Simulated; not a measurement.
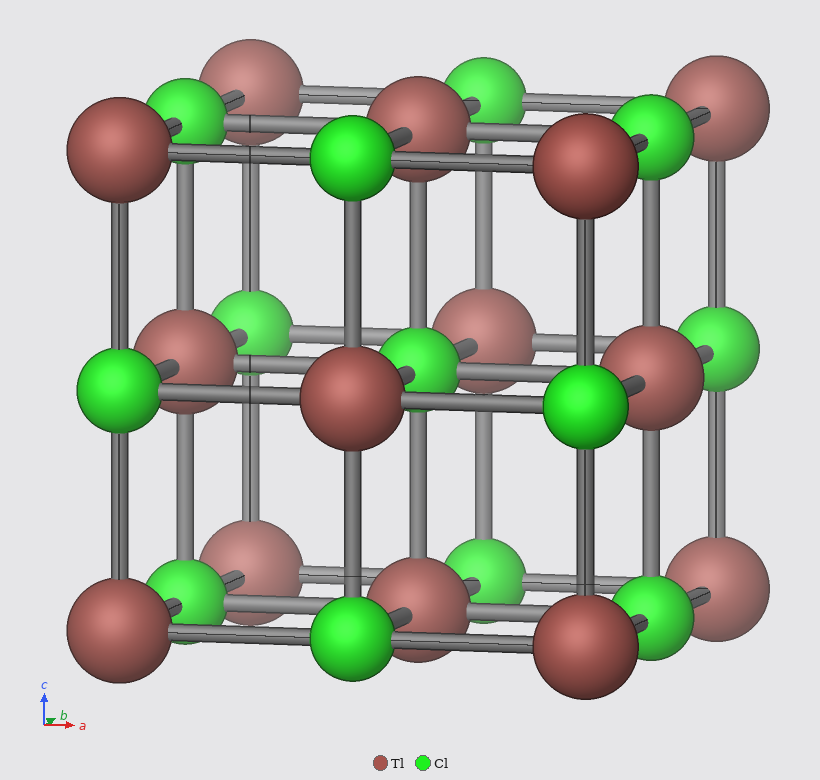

The crystal in a ball-and-stick representation, seen slightly off an axis. The conventional unit cell is drawn as a box.

The cell is given by a = 5.43 Å, b = 5.43 Å, c = 5.43 Å, α = 90.00°, β = 90.00°, γ = 90.00°.

Bonds shown: Cl–Tl up to 3.21 Å (cut-off distances).

> What is the formula unit?

TlCl. The cell holds 4 Tl, 4 Cl, counting shared atoms by their share.

> Which Bravais lattice does it have?

Face-centred cubic.

> What space-group symmetry does the structure have?

Fm-3m (No. 225), with Tl on 4a and Cl on 4b.

> Which textbook structure type do you recognise?

Rock salt (NaCl type).

> How many neighbours does Cl have, and of what kind?

Each Cl has six Tl in an octahedral arrangement at about 2.7 Å.

> Does the bonding give isolated units, chains, sheets or a framework?

The bonds build a three-dimensional framework.

The structure comes from a structure listed in the Materials Project. It was relaxed with DFT LDA, scalar-relativistic, plane waves, PAW under a constraint or pressure on the cell, so some stress remains.

At this level of theory the cell isn't at rest (compressed, at 30 GPa), so its distances can differ from those at equilibrium, the more so the softer the solid.

Time and hardware: the LDA cell relaxation behind this (2 atoms in its input) took 6 s on one thread (processor not recorded). The program was a development build.
